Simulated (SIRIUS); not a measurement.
**Cu: 7 runs along one coordinate**

System: Cu (Fm-3m, 1 atom in the cell).
Method: Kohn-Sham DFT of a periodic cell, PBEsol, dojo-sr-pbesol-0.4.1-standard, no spin polarisation (SIRIUS 7.12.0).

The 7 runs differ only in the geometry, by an even scaling of the cell at fixed fractional positions. The structure derives from an entry of the Crystallography Open Database.

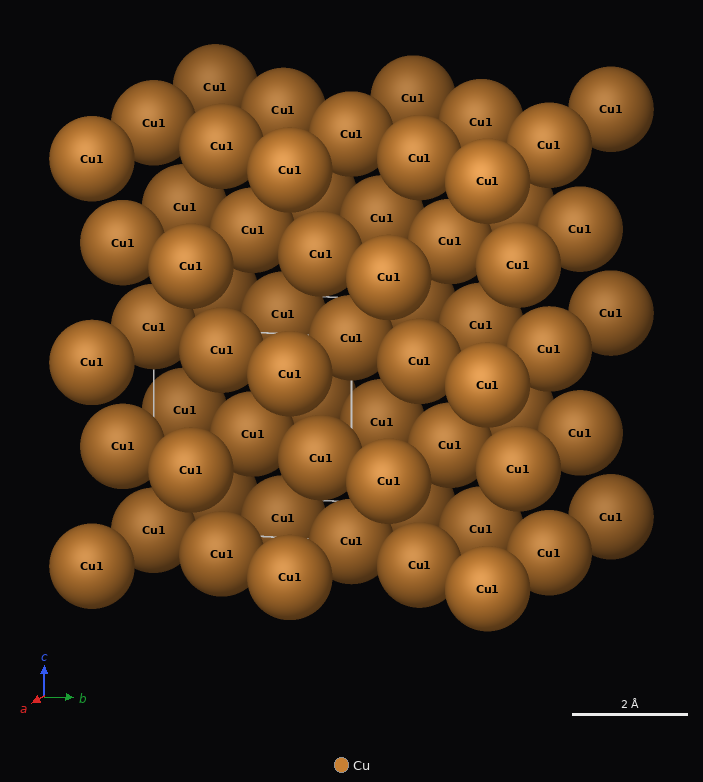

Figure 1. The structure of run 4 (spheres-only view of the cell 4 times as large as that of the calculation, set on its symmetry axes, repeated 2 × 2 × 2, seen slightly off an axis; atoms are numbered from 1 in the order of the input).

## Input of run 4
```
{
  "control": {
    "processing_unit": "cpu",
    "verbosity": 2,
    "num_bands_to_print": 17,
    "print_forces": true,
    "print_stress": true
  },
  "parameters": {
    "electronic_structure_method": "pseudopotential",
    "xc_functionals": ["XC_GGA_X_PBE_SOL", "XC_GGA_C_PBE_SOL"],
    "gk_cutoff": 9.6,
    "pw_cutoff": 19.2,
    "ngridk": [13, 13, 13],
    "shiftk": [0, 0, 0],
    "smearing": "fermi_dirac",
    "smearing_width": 0.0018374661,
    "num_bands": 17,
    "num_mag_dims": 0,
    "num_dft_iter": 100,
    "energy_tol": 1e-08,
    "density_tol": 1e-06
  },
  "iterative_solver": {
    "type": "davidson",
    "min_tolerance": 1e-10
  },
  "mixer": {
    "type": "anderson",
    "beta": 0.7,
    "max_history": 8
  },
  "settings": {
    "tol_ne": 1e-10,
    "pseudo_grid_cutoff": 6.5
  },
  "unit_cell": {
    "lattice_vectors": [
      [0.0, 3.415679970261, 3.415679970261],
      [3.415679970261, 0.0, 3.415679970261],
      [3.415679970261, 3.415679970261, 0.0]
    ],
    "atom_coordinate_units": "lattice",
    "atom_types": ["Cu"],
    "atom_files": {
      "Cu": "Cu.json"
    },
    "atoms": {
      "Cu": [
        [0.0, 0.0, 0.0]
      ]
    }
  }
}
```

Command:
```bash
upf_to_json Cu.upf
OMP_NUM_THREADS=1 sirius.scf --input=sirius.json --output=out.json --task=0
```

Lattice vectors (Å) and fractional positions of run 4:
```
   0.000000    1.807500    1.807500
   1.807500    0.000000    1.807500
   1.807500    1.807500    0.000000
Cu  0.000000  0.000000  0.000000
```

Run 3 differs from it as follows:
```diff
-      [0.0, 3.415679970261, 3.415679970261],
-      [3.415679970261, 0.0, 3.415679970261],
-      [3.415679970261, 3.415679970261, 0.0]
+      [0.0, 3.392755252888, 3.392755252888],
+      [3.392755252888, 0.0, 3.392755252888],
+      [3.392755252888, 3.392755252888, 0.0]
```

## Results, with one run withheld

```csv
run,volume per atom (Å³),"free energy per atom, from the lowest run given (meV)",pressure (GPa)
1,11.102,1.71,3.02
2,11.338,0.00,−0.71
3,11.574,?,?
4,11.810,11.50,−6.91
5,12.047,23.56,−9.47
6,12.283,39.16,−11.72
7,12.519,57.87,−13.70
```

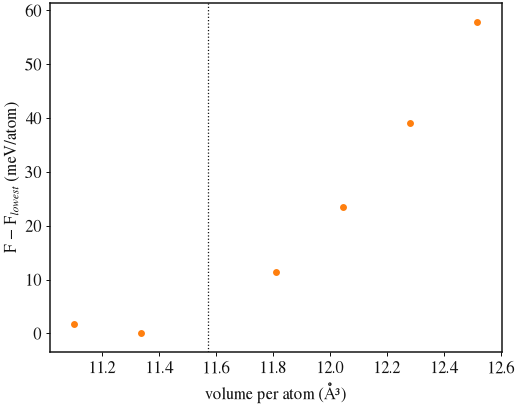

Figure 2. Free energy per atom of the runs given; the dotted line marks run 3.

Fit the runs given and predict run 3.

A cubic polynomial in V^(−2/3) (the Birch–Murnaghan form), fitted to the 6 runs given, misses them by at most 0.02 meV per atom. With x = V^(−2/3) − 0.19259 Å⁻², it reads F = 12.432 − 4089.7 x + 3.2887e+05 x² + 8.484e+05 x³ (meV per atom). At run 3 it gives 3.47 meV per atom, and the run itself gives 3.47. The slope of the fit gives a pressure −dF/dV of −3.96 GPa there, and the run prints −4.01 GPa. The two needn't agree exactly: the fit is approximate, and the printed stress is taken on a finite basis. The fit has its minimum at 11.293 Å³ per atom, where V d²F/dV² gives 171 GPa: the bulk modulus at this level, since symmetry fixes the shape and the positions.

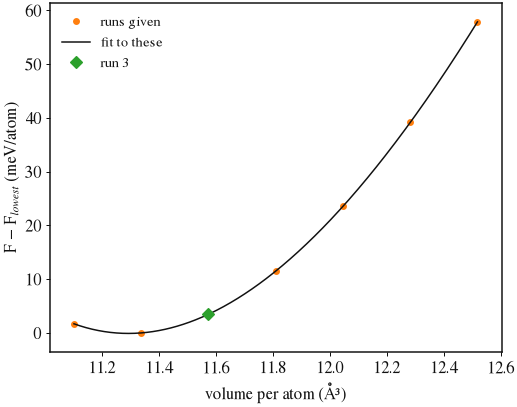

Figure 3. The fit and the withheld run.

## Some lines of the output (run 3)
```
[...]
[find] Free energy (E-TS)             :    -189.45833667 (Ha),    -378.91667334 (Ry)
[find] Efermi                         :       0.65528203
[find] Total energy                   :    -189.45823809 (Ha),    -378.91647618 (Ry)
[find] Free energy (E-TS)             :    -189.45833816 (Ha),    -378.91667632 (Ry)
[find] Efermi                         :       0.65537111
[find] Total energy                   :    -189.45823823 (Ha),    -378.91647647 (Ry)
[find] Free energy (E-TS)             :    -189.45833822 (Ha),    -378.91667645 (Ry)
[find] Efermi                         :       0.65526251
[find] Total energy                   :    -189.45823830 (Ha),    -378.91647660 (Ry)
[find] Free energy (E-TS)             :    -189.45833826 (Ha),    -378.91667652 (Ry)
[find] Efermi                         :       0.65521420
[find] Efermi                         :       0.65521101
[find] Efermi                         :       0.65521288
[find] Efermi                         :       0.65521304
```

Cost: 7 timed runs behind this (PBEsol single point) took 24 to 46 s of wall time each (median 25 s), on one thread of AMD EPYC 7R43 (Zen 3). The hosts were shared, so the times are rough.
